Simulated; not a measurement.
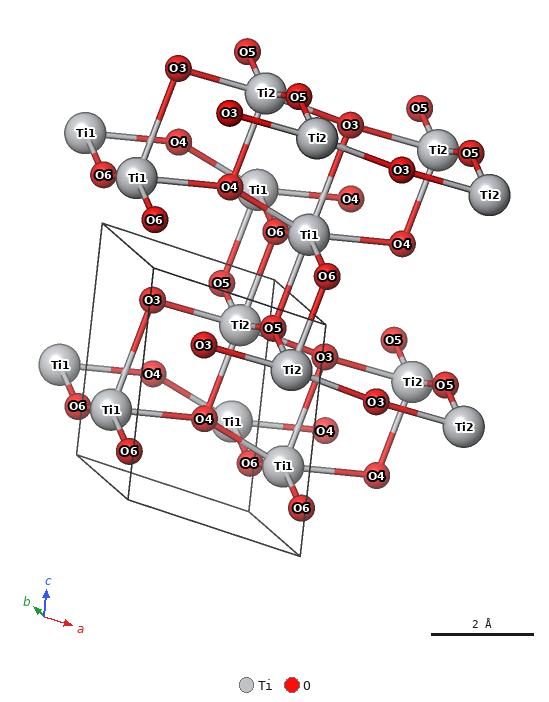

Figure 1. The structure as given in the input (ball-and-stick view of the cell of the calculation, repeated 2 × 2 × 2, seen slightly off an axis; atoms are numbered from 1 in the order of the input). Near neighbours in the crystal (not all of them lie inside the picture): Ti has 6 O at 1.89 to 2.32 Å; O has 3 Ti at 1.89 to 2.32 Å.

# TiO$_{2}$: one change and its effect

System: TiO$_{2}$ (6 atoms in the cell).
Method of run A: DFT r2SCAN, scalar-relativistic, plane waves, PAW, no spin polarisation.

The structure derives from a Materials Project entry. Text and figures count atoms from 1; the logs count them from 0 in places.

The input, run A:
```yaml
crystal:
  lattice:
    - [2.6711600402, -2.6712510909, -0.020168419]
    - [2.6711600402, 2.6712510909, -0.020168419]
    - [-2.635341373, 0.0, 4.8120473783]
  atoms:
    - { symbol: Ti, position: [0.1249747467, 0.8750252533, 0.25] }
    - { symbol: Ti, position: [0.8750252533, 0.1249747467, 0.75] }
    - { symbol: O, position: [0.3670235889, 0.1169900062, 0.7349723374] }
    - { symbol: O, position: [0.6677180581, 0.9177516408, 0.3354553499] }
    - { symbol: O, position: [0.9177516408, 0.6677180581, 0.8354553499] }
    - { symbol: O, position: [0.0822483592, 0.3322819419, 0.1645446501] }
basis:
  ecutwfc: 500
kpoints:
  mp_grid: { grid: [6, 6, 6] }
hamiltonian:
  xc: r2scan
scf:
  occupations: { method: gaussian, width: 0.05 }
output:
  forces: true
  stress: true
  eigenvalues: true
```

Launched with:
```bash
dft run input.yaml --threads 1 --pin off --max-ram 2560MiB --backend cpu --events-out ev --progress --plain --runs-dir out
```

Hardware: 1 thread of Intel Xeon @ 2.50GHz (Skylake/Cascade Lake), 189 GiB of memory available, shared host.

Output, shortened to warnings, some set-up lines, iterations and results (run A):
```
Basis set: ecut = 500 eV, 1693 PW (Γ), exchange–correlation on 120×120×180 points (64 copies of the dense FFT grid, shifted against one another)
Symmetry: 1 space group operations
k-points: 112 of 216 (time reversal used)
Initial density: superposition of atomic densities (neutral atoms: chi_scale 0, normalization atom), corrected by the library's trained network
[...]
SCF iter   1: F=—  HF=-7292.163288 eV  |F-HF|=—  |Δ(HF+E_count)|=         —  Δρ=2.75e-2  dr2=6.21e-1  dr2_τ=3.86e-1  ethr=1.77e-3  ⟨swp⟩=5.8  Hψ=13753  notcnv=0
SCF iter   2: F=—  HF=-7292.371555 eV  |F-HF|=—  |Δ(HF+E_count)|=   2.08e-1  Δρ=4.06e-2  dr2=1.14e0  dr2_τ=1.22e-1  ethr=1.29e-3  ⟨swp⟩=3.0  Hψ=7685  notcnv=0  defer=154
SCF iter   3: F=—  HF=-7292.176849 eV  |F-HF|=—  |Δ(HF+E_count)|=   1.95e-1  Δρ=9.30e-3  dr2=3.71e-2  dr2_τ=2.11e-3  ethr=1.29e-3  ⟨swp⟩=2.4  Hψ=5111  notcnv=0  defer=154
SCF iter   4: F=—  HF=-7292.173819 eV  |F-HF|=—  |Δ(HF+E_count)|=   3.03e-3  Δρ=2.99e-3  dr2=7.86e-3  dr2_τ=5.35e-4  ethr=7.72e-5  ⟨swp⟩=2.4  Hψ=5718  notcnv=0  defer=83
SCF iter   5: F=—  HF=-7292.172843 eV  |F-HF|=—  |Δ(HF+E_count)|=   9.77e-4  Δρ=1.58e-3  dr2=1.85e-3  dr2_τ=1.39e-4  ethr=1.64e-5  ⟨swp⟩=2.0  Hψ=4864  notcnv=0  defer=89
SCF iter   6: F=—  HF=-7292.172567 eV  |F-HF|=—  |Δ(HF+E_count)|=   2.76e-4  Δρ=6.55e-4  dr2=2.92e-4  dr2_τ=2.58e-5  ethr=3.86e-6  ⟨swp⟩=2.1  Hψ=5288  notcnv=0  defer=89
SCF iter   7: F=—  HF=-7292.172548 eV  |F-HF|=—  |Δ(HF+E_count)|=   1.90e-5  Δρ=3.93e-4  dr2=1.22e-4  dr2_τ=5.00e-6  ethr=6.08e-7  ⟨swp⟩=2.0  Hψ=4247  notcnv=0  defer=89
SCF iter   8: F=—  HF=-7292.172530 eV  |F-HF|=—  |Δ(HF+E_count)|=   1.77e-5  Δρ=3.62e-5  dr2=6.76e-7  dr2_τ=9.10e-8  ethr=2.54e-7  ⟨swp⟩=2.0  Hψ=4253  notcnv=0  defer=89
SCF iter   9: F=—  HF=-7292.172532 eV  |F-HF|=—  |Δ(HF+E_count)|=   2.16e-6  Δρ=2.20e-5  dr2=3.05e-7  dr2_τ=3.16e-8  ethr=2.08e-10  ⟨swp⟩=9.4  Hψ=15031  notcnv=0
SCF iter  10: F=—  HF=-7292.172532 eV  |F-HF|=—  |Δ(HF+E_count)|=   9.10e-9  Δρ=1.23e-5  dr2=1.11e-7  dr2_τ=3.97e-9  ethr=6.36e-10  ⟨swp⟩=2.1  Hψ=3712  notcnv=0
SCF iter  11: F=-7292.172532 eV  HF=-7292.172532 eV  |F-HF|=7.22e-10  |Δ(HF+E_count)|=   5.92e-9  Δρ=2.07e-6  dr2=2.23e-9  dr2_τ=1.66e-10  ethr=2.08e-10  ⟨swp⟩=4.3  Hψ=10341  …
SCF 1 converged in 11 iterations: F = -7292.172532 eV  dr2 = 2.23e-9
SCF converged after 11 iterations
Free energy (F): -7292.172532 eV
Harris-Foulkes:  -7292.172532 eV  (|F-HF|=7.22e-10)
Internal energy: -7292.172532 eV  (E = F + TS)
E sigma→0 (E₀):  -7292.172532 eV
Fermi energy:    8.379061 eV
--- Per-component energies (eV) ---
  E_band       = -506.536159
  E_kinetic    = 1249.974836
  E_local      = -3520.636923  (includes V_loc(G=0)·N_el)
  E_nonlocal   = 192.243602
  E_hartree    = 1358.382299
  E_xc         = -482.160407
  E_vxc        = -692.587026  (∫ρ·V_xc dr)
  E_paw        = -2747.463879  (= ΣΔE_a)
  E_vpaw       = -498.180504  (= ΣTr[D̂ρ^β])
  E_aug_tail   = 0.004409  (compensation charges beyond the density's cutoff)
  E_vtau       = 45.881480  (kinetic-family band-sum trace: ∫τ·v_τ [+ j·A + Jᵃ·Aᵃ] dr)
  E_ewald      = -3341.881792
  E_core_change = -0.634678  (= ΣΔE_core)
  E_smearing   = -0.000000  (= −TS)
  E_closure    = -0.000000  (closes the sum)
  Σ components = -7292.172532   (vs F -7292.172532, Δ=0.00e0)
--- Forces (eV/Å), atoms counted from 1 ---
  atom   1  Ti    -0.01012132     0.00024772    -0.92721691
  atom   2  Ti     0.00385702     0.00257240     0.64398231
  atom   3  O      0.00507392    -0.01169722    -2.37137432
  atom   4  O      0.00119860     0.00685764     0.79621726
  atom   5  O     -0.00577051     0.00046170     0.82189946
  atom   6  O      0.00576348     0.00156405     1.03649841
  max |Σ_I F_I| component: 6.29e-6 eV/Å
--- Stress (GPa, compression-positive) ---
        1.161051      -0.544598      -0.043380
       -0.544598       1.160305      -0.013218
       -0.043380      -0.013218      -7.081516
  P = ⅓ Tr σ = -1.5867 GPa (-15.867 kbar)
```

Run B used a changed input.

The two runs side by side:

| quantity | run A | run B |
| --- | --- | --- |
| outcome | converged | converged |
| free energy per atom (eV) | −1215.3621 | −1215.4320 |
| gap on the mesh (eV) | 1.93 | 2.36 |
| pressure (GPa) | −1.59 | −1.06 |
| largest force (eV/Å) | 2.371 | 1.175 |
| SCF iterations | 11 | 10 |
| irreducible k-points | 112 | 112 |
| plane waves at Γ | 1693 | 1693 |
| wall time (shared host) | 1.8 min | 1.7 min |

What was changed in the input?

The change (lines with − go, lines with + come):
```diff
-    - { symbol: O, position: [0.3670235889, 0.1169900062, 0.7349723374] }
+    - { symbol: O, position: [0.3438624909, 0.0938289082, 0.6880205459] }
```

With the same functional and potentials, run B lies 69.9 meV per atom lower. The gap on the mesh goes from 1.93 to 2.36 eV. The pressure goes from −1.59 to −1.06 GPa. The largest force goes from 2.371 to 1.175 eV/Å. The SCF takes 10 iterations against 11.

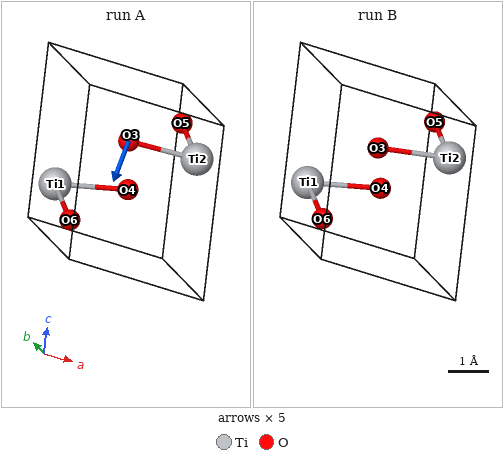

Figure 2. The two input geometries at one scale (ball-and-stick view of the cell of the calculation, seen slightly off an axis). The blue arrows on the first give the shifts of the atoms relative to the cell, magnified 5 times. The largest move is that of O3, 0.22 Å. Ti stays in place. The lattice vectors keep their values. Among the contacts that change: Ti1–O3 2.324 → 2.099 Å, Ti2–O3 1.892 → 1.913 Å.

Output, shortened to warnings, some set-up lines, iterations and results (run B):
```
Basis set: ecut = 500 eV, 1693 PW (Γ), exchange–correlation on 120×120×180 points (64 copies of the dense FFT grid, shifted against one another)
Symmetry: 1 space group operations
k-points: 112 of 216 (time reversal used)
Initial density: superposition of atomic densities (neutral atoms: chi_scale 0, normalization atom), corrected by the library's trained network
[...]
SCF iter   1: F=—  HF=-7292.575233 eV  |F-HF|=—  |Δ(HF+E_count)|=         —  Δρ=2.72e-2  dr2=5.96e-1  dr2_τ=3.92e-1  ethr=1.77e-3  ⟨swp⟩=5.9  Hψ=13821  notcnv=0
SCF iter   2: F=—  HF=-7292.762888 eV  |F-HF|=—  |Δ(HF+E_count)|=   1.88e-1  Δρ=3.75e-2  dr2=9.21e-1  dr2_τ=1.07e-1  ethr=1.24e-3  ⟨swp⟩=3.0  Hψ=7616  notcnv=0  defer=182
SCF iter   3: F=—  HF=-7292.592663 eV  |F-HF|=—  |Δ(HF+E_count)|=   1.70e-1  Δρ=6.90e-3  dr2=1.50e-2  dr2_τ=1.44e-3  ethr=1.24e-3  ⟨swp⟩=2.1  Hψ=5020  notcnv=0  defer=182
SCF iter   4: F=—  HF=-7292.593256 eV  |F-HF|=—  |Δ(HF+E_count)|=   5.93e-4  Δρ=2.75e-3  dr2=6.94e-3  dr2_τ=3.92e-4  ethr=3.12e-5  ⟨swp⟩=2.2  Hψ=5378  notcnv=0  defer=70
SCF iter   5: F=—  HF=-7292.592129 eV  |F-HF|=—  |Δ(HF+E_count)|=   1.13e-3  Δρ=1.26e-3  dr2=1.12e-3  dr2_τ=9.14e-5  ethr=1.45e-5  ⟨swp⟩=2.2  Hψ=4977  notcnv=0  defer=70
SCF iter   6: F=—  HF=-7292.591961 eV  |F-HF|=—  |Δ(HF+E_count)|=   1.68e-4  Δρ=5.27e-4  dr2=1.92e-4  dr2_τ=1.09e-5  ethr=2.34e-6  ⟨swp⟩=2.9  Hψ=6465  notcnv=0  defer=70
SCF iter   7: F=—  HF=-7292.591938 eV  |F-HF|=—  |Δ(HF+E_count)|=   2.33e-5  Δρ=2.03e-4  dr2=2.74e-5  dr2_τ=2.02e-6  ethr=4.01e-7  ⟨swp⟩=2.0  Hψ=4453  notcnv=0  defer=70
SCF iter   8: F=—  HF=-7292.591934 eV  |F-HF|=—  |Δ(HF+E_count)|=   3.86e-6  Δρ=3.68e-5  dr2=9.41e-7  dr2_τ=7.59e-8  ethr=5.71e-8  ⟨swp⟩=2.2  Hψ=4987  notcnv=0  defer=70
SCF iter   9: F=—  HF=-7292.591934 eV  |F-HF|=—  |Δ(HF+E_count)|=   9.56e-9  Δρ=1.25e-5  dr2=1.09e-7  dr2_τ=4.95e-9  ethr=1.96e-9  ⟨swp⟩=2.0  Hψ=4281  notcnv=0  defer=70
SCF iter  10: F=-7292.591934 eV  HF=-7292.591934 eV  |F-HF|=3.78e-8  |Δ(HF+E_count)|=   5.05e-9  Δρ=8.03e-6  dr2=4.45e-8  dr2_τ=4.40e-9  ethr=2.08e-10  ⟨swp⟩=8.5  Hψ=12454  …
SCF 1 converged in 10 iterations: F = -7292.591934 eV  dr2 = 4.45e-8
SCF converged after 10 iterations
Free energy (F): -7292.591934 eV
Harris-Foulkes:  -7292.591934 eV  (|F-HF|=3.78e-8)
Internal energy: -7292.591934 eV  (E = F + TS)
E sigma→0 (E₀):  -7292.591934 eV
Fermi energy:    8.229791 eV
--- Per-component energies (eV) ---
  E_band       = -507.933441
  E_kinetic    = 1250.852468
  E_local      = -3549.257133  (includes V_loc(G=0)·N_el)
  E_nonlocal   = 191.958275
  E_hartree    = 1371.919768
  E_xc         = -482.498500
  E_vxc        = -693.020670  (∫ρ·V_xc dr)
  E_paw        = -2747.492535  (= ΣΔE_a)
  E_vpaw       = -498.172039  (= ΣTr[D̂ρ^β])
  E_aug_tail   = 0.004450  (compensation charges beyond the density's cutoff)
  E_vtau       = 45.863259  (kinetic-family band-sum trace: ∫τ·v_τ [+ j·A + Jᵃ·Aᵃ] dr)
  E_ewald      = -3327.444049
  E_core_change = -0.634678  (= ΣΔE_core)
  E_smearing   = -0.000000  (= −TS)
  E_closure    = -0.000000  (closes the sum)
  Σ components = -7292.591934   (vs F -7292.591934, Δ=0.00e0)
--- Forces (eV/Å), atoms counted from 1 ---
  atom   1  Ti    -0.00139126    -0.00011280    -0.06714140
  atom   2  Ti     0.00102884     0.00104901     0.26075127
  atom   3  O     -0.00076182    -0.00442187    -1.17549004
  atom   4  O     -0.00036090     0.00324990     0.26466789
  atom   5  O     -0.00063915     0.00010698     0.36850705
  atom   6  O      0.00214107     0.00013116     0.34869311
  max |Σ_I F_I| component: 1.68e-5 eV/Å
--- Stress (GPa, compression-positive) ---
        0.309229      -0.122300      -0.020910
       -0.122300       0.308501      -0.007945
       -0.020910      -0.007946      -3.798102
  P = ⅓ Tr σ = -1.0601 GPa (-10.601 kbar)
```
